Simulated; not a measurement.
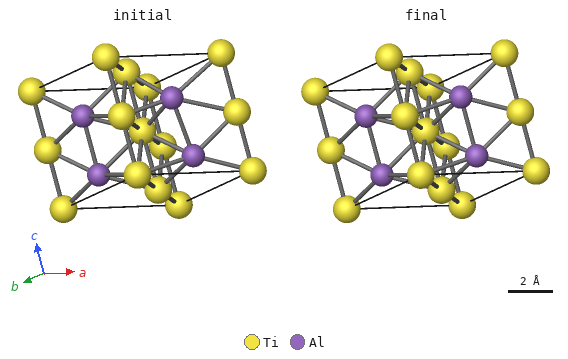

The structure of crystalline TiAl (set up in P1) before (left) and after (right) a relaxation, at one scale.

Style: ball-and-stick. Shown: the cell of the calculation, from a free direction.

Computed with DFT PBEsol, scalar-relativistic, plane waves, PAW.

The input:
```yaml
crystal:
  lattice:
    - [2.847821285, 0.0, -4.6199447395]
    - [2.847821285, 0.0, 4.6199447395]
    - [-2.847821285, -4.9325711565, 0.0]
  atoms:
    - { symbol: Ti, position: [0.008105227, 0.0024021862, 0.5015095566] }
    - { symbol: Ti, position: [0.508105227, 0.5024021862, 0.5015095566] }
    - { symbol: Ti, position: [0.008105227, 0.0024021862, 1.0015095566] }
    - { symbol: Ti, position: [0.508105227, 0.5024021862, 1.0015095566] }
    - { symbol: Al, position: [0.5914385603, 0.0857355195, 0.1681762233] }
    - { symbol: Al, position: [0.0914385603, 0.5857355195, 0.1681762233] }
    - { symbol: Al, position: [0.5265967447, 0.0665180302, 0.6560997708] }
    - { symbol: Al, position: [0.0914385603, 0.5857355195, 0.6681762233] }
basis:
  ecutwfc: 420
kpoints:
  mp_grid: { grid: [8, 8, 8] }
hamiltonian:
  xc: pbesol
scf:
  occupations: { method: gaussian, width: 0.15 }
output:
  forces: true
  stress: true
  eigenvalues: true
  write_density: true
  write_potential: true
  elf: true
  volumetric_format: npy
relax:
  adjacent_minimum: "off"
  f_tol: 0.01
  max_steps: 80
```

Command:
```bash
dft run input.yaml --threads 2 --pin off --max-ram 5120MiB --backend cpu --events-out ev --progress --plain --runs-dir out
```

> Summarise the run.

The atom that moves furthest is Al7 (0.26 Å roughly along [3 1 1]). Largest moves by element: Al 0.26 Å, Ti 0.04 Å. The cell doesn't change. Near-neighbour distances that change, for instance: Ti1–Al7 2.544 → 2.834 Å, Ti1–Al7 (another image) 3.097 → 2.836 Å, Ti3–Al7 3.049 → 2.835 Å, Al7–Al8 3.061 → 2.848 Å. Within 0.06 Å the space group is P1 at the start and P-6m2 at the end; at a tighter tolerance it can be lower. The energy falls by 38.4 meV per atom in 2 accepted moves (3 points after the start). The largest force component goes from 1.7 to 0.0068 eV/Å. 1 step only repeated the SCF at the same geometry. Cost: 4.8 min on 2 threads of Arm Neoverse V1, with other jobs on the host, peak memory 1.1 GiB.
